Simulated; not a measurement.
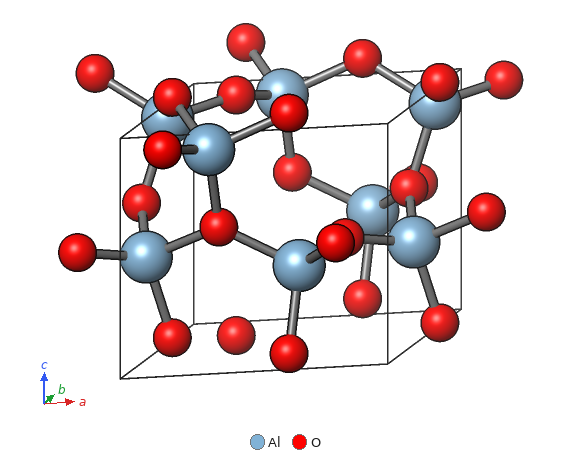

Shown here is a ball-and-stick view of the crystal, taken slightly off an axis. The frame is the simulation cell; atoms at its boundary are shown with their periodic copies. Some atoms of the next cells are drawn as well.

Input for the calculation:
```yaml
crystal:
  lattice:
    - [4.8346667137, -2.7548103757, 0.0]
    - [4.8346667137, 2.7548103757, 0.0]
    - [0.0, 0.0, 4.9291554947]
  atoms:
    - { symbol: Al, position: [0.9926842211, 0.6712074461, 0.9316965541] }
    - { symbol: Al, position: [0.3287925539, 0.0073157789, 0.9316965541] }
    - { symbol: Al, position: [0.6712074461, 0.9926842211, 0.4316965541] }
    - { symbol: Al, position: [0.0073157789, 0.3287925539, 0.4316965541] }
    - { symbol: O, position: [0.7807059108, 0.2192940892, 0.4892400336] }
    - { symbol: O, position: [0.8987829802, 0.6591068534, 0.5875534291] }
    - { symbol: O, position: [0.3408931466, 0.1012170198, 0.5875534291] }
    - { symbol: O, position: [0.6591068534, 0.8987829802, 0.0875534291] }
    - { symbol: O, position: [0.1012170198, 0.3408931466, 0.0875534291] }
    - { symbol: O, position: [0.2192940892, 0.7807059108, 0.9892400336] }
kpoints:
  mp_grid: { grid: [6, 6, 6] }
  band_path:
    path:
      - [0.0, 0.0, 0.0]
      - [0.5, 0.5, 0.0]
      - [0.3311690284, 0.6688309716, 0.0]
      - [-0.3311690284, 0.3311690284, 0.0]
      - [0.0, 0.0, 0.5]
      - [-0.3311690284, 0.3311690284, 0.5]
      - [0.3311690284, 0.6688309716, 0.5]
      - [0.5, 0.5, 0.5]
      - [0.0, 0.5, 0.0]
      - [-0.083333, 0.083333, 0.145833]
    npoints: 1
hamiltonian:
  xc: hse06
scf:
  occupations: { method: fixed }
  n_extra_bands: 6
output:
  forces: true
  stress: true
  eigenvalues: true
```
Run as:
```sh
dft run input.yaml --threads 4 --pin off --max-ram 6451MiB --backend cpu --events-out ev --progress --plain --runs-dir out
```

Level of theory and settings: unnamed code, DFT, HSE06, plane waves, PAW, a kinetic-energy cutoff of 420 eV, k-grid 6×6×6, no spin polarisation.

Question: Is the electronic structure metallic or gapped?

Answer: An insulator at this level, with a gap of 6.06 eV, indirect, though the smallest direct gap is only 1 meV larger.

Question: Which way would the volume go on relaxing?

Answer: The computed pressure is 0.0 GPa, close to zero.

Its origin is a structure listed in the Materials Project. Earlier steps of the study, as a rule a relaxation of our own, may have changed the cell and positions, so they can lie some per cent off the listed ones. It was the input of a calculation with the program.

The HSE06 single point behind this (10 atoms in its input) took 5.6 min of wall time on 4 threads of Arm Neoverse V1, with a peak memory of 5.6 GiB. The host was shared, and the program was a development build.
